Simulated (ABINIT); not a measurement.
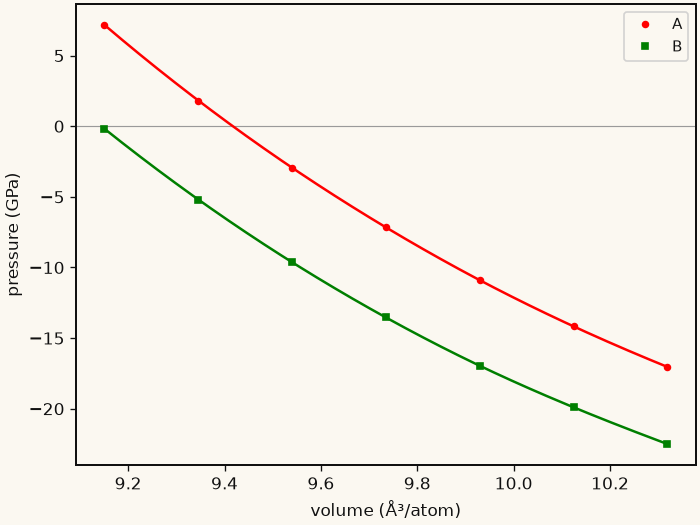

The picture above shows the pressure against volume, with one curve for each functional, for GaN (space group Fm-3m). The labels are replaced by letters. In alphabetical order the cases are: LDA; PBEsol.

How it was computed, with ABINIT 10.8.3: plane-wave DFT, no spin polarisation; energies at scaled volumes of the given cell, shape and fractions fixed, counted from the fit's minimum, third-order Birch-Murnaghan fit. All runs: no spin polarisation.

- k mesh: 11×11×11
- occupations: Fermi–Dirac
- smearing width: 0.05 eV
- wave cutoff: 707.5 eV

**Which letter stands for which functional?**

A: PBEsol; B: LDA.

Limits of the calculation: the fit and the printed pressures may not fully agree, or the minimum may lie near the end of the range (LDA); pressures at fixed basis lie under the slope of the energies.

Wall times with 2 atoms in the input: LDA equation of state, 99 s; PBEsol equation of state, 2.1 min. They ran on one thread of Arm Neoverse V2. Launch command: `abinit run.abi > log 2>&1`. The times give a sense of scale, and aren't a controlled comparison. The hosts were shared with other jobs.
